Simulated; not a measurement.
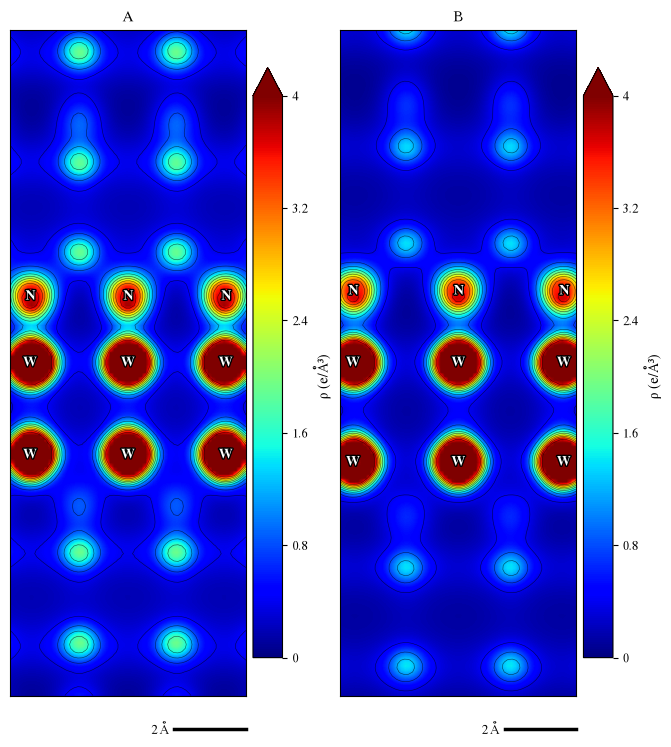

W$_{2}$N. The valence electron density of two cells that differ in size, on the (100) plane of each (indices in the axes of the calculation cell), at one length scale and on one colour scale; one has 11.9 and the other 14.9 Å³ an atom.

Space group P-3m1; a cell that goes back to a database of computed crystals (as listed there, or changed since), not necessarily the ambient phase; computed without spin polarisation.

All numbers below come from DFT PBEsol, scalar-relativistic, plane waves, PAW.

Core electrons are frozen (PAW), and the valence fields are smoothed inside the atomic spheres.

The larger cell:

```
W N
1.0
     2.94259    0.00000    0.00000
    -1.47129    2.54836    0.00000
     0.00000    0.00000   17.88798
W N
6 3
Direct
  0.00000 0.00000 0.07593
  0.00000 0.00000 0.92407
  0.33333 0.66667 0.26252
  0.66667 0.33333 0.73748
  0.33333 0.66667 0.41761
  0.66667 0.33333 0.58239
  0.00000 0.00000 0.50000
  0.33333 0.66667 0.15068
  0.66667 0.33333 0.84932
```

The smaller cell: a = 2.732 Å, b = 2.732 Å, c = 16.579 Å, α = 90.00°, β = 90.00°, γ = 120.00°.

Which panel shows the smaller cell, and what does the compression change?

Panel A is the smaller cell, by 20 % in volume. From the larger cell to the smaller, one W–W contact goes from 2.77 to 2.57 Å, and the density at its midpoint from 0.46 to 0.57 e/Å³, the ELF there from 0.60 to 0.45; W–N goes from 2.00 to 1.85 Å, and the density at its midpoint from 1 to 1.4 e/Å³; the pressure goes from −28 to 40 GPa.

Time and hardware: of two timed runs behind this (PBEsol single point; inputs of 9 atoms), the shorter needed 11 s of wall time and the longer 31 s, on 2 threads of AMD EPYC 9R45 (Zen 5) or Intel Xeon Platinum 8375C (Ice Lake). Launch command: `dft run input.yaml --threads 2 --pin off --max-ram 5120MiB --backend cpu --events-out ev --progress --plain --runs-dir out`. The hosts were shared, and the program was a development build.
